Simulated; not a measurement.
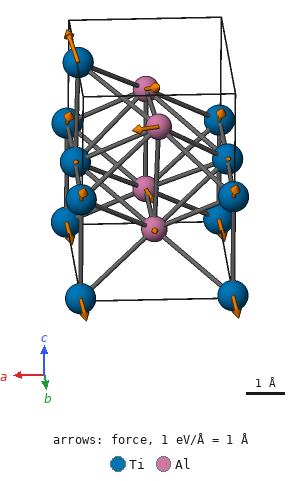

Starting geometry of a crystal of TiAl (set up in P1) (coarse preliminary run) with the computed forces as orange arrows. Style: ball-and-stick. Shown: the cell of the calculation, reduced to other axes, from a free direction. Lengths and directions refer to the drawn axes.

All numbers below come from DFT PBE, scalar-relativistic, plane waves, PAW. Settings: plane-wave cutoff 420 eV; k-point mesh 6 × 4 × 4; occupations gaussian; smearing width 0.2 eV; no spin polarisation; cell and atoms relaxed; force threshold 0.025 eV/Å; at most 60 steps.

**What follows when this structure is relaxed?**

It isn't relaxed: the largest force vector, on a Ti atom, is 1.10 eV/Å. The atoms end up moving mostly along the starting forces (cosine between the two patterns 0.95). A Ti atom moves most relative to the cell: 0.13 Å along [1 −1 1]. Largest moves by element: Ti 0.13 Å, Al 0.12 Å. Cell: a 4.072 → 4.042 Å (−0.7 %), b 5.734 → 5.668 Å (−1.2 %), c 5.802 → 5.672 Å (−2.2 %), α 91.0° → 90.0°, β 90.5° → 90.0°, γ 90.4° → 90.0°. Volume −4.0 %. Near-neighbour distances that change, for instance: Al–Ti 3.084 → 2.847 Å, Al–Ti 3.037 → 2.847 Å, Al–Al 3.006 → 2.836 Å, Al–Ti 3.016 → 2.847 Å. The space group (tolerance 0.01 Å) goes from P1 (No. 1) to P4/mmm (No. 123). Over 3 accepted moves (4 points after the start) the energy falls by 0.349 eV per cell of the calculation. The largest force component goes from 0.93 to under 0.0001 eV/Å. Pressure: −3.55 GPa at the start and −0.02 GPa at the end. At 1 point the geometry stayed and the basis and grid were re-selected for the new cell (energy shift of 1.2 meV per cell of the calculation at most each time).

Timing: the PBE cell relaxation behind this (8 atoms in its input) took 2.4 min of wall time on one thread of Intel Xeon at 2.7 GHz, with a peak memory of 0.51 GiB. The command was `dft run input.yaml --threads 1 --pin off --max-ram 2560MiB --backend cpu --events-out ev --progress --plain --runs-dir out`. The host was shared, and the program was a development build.
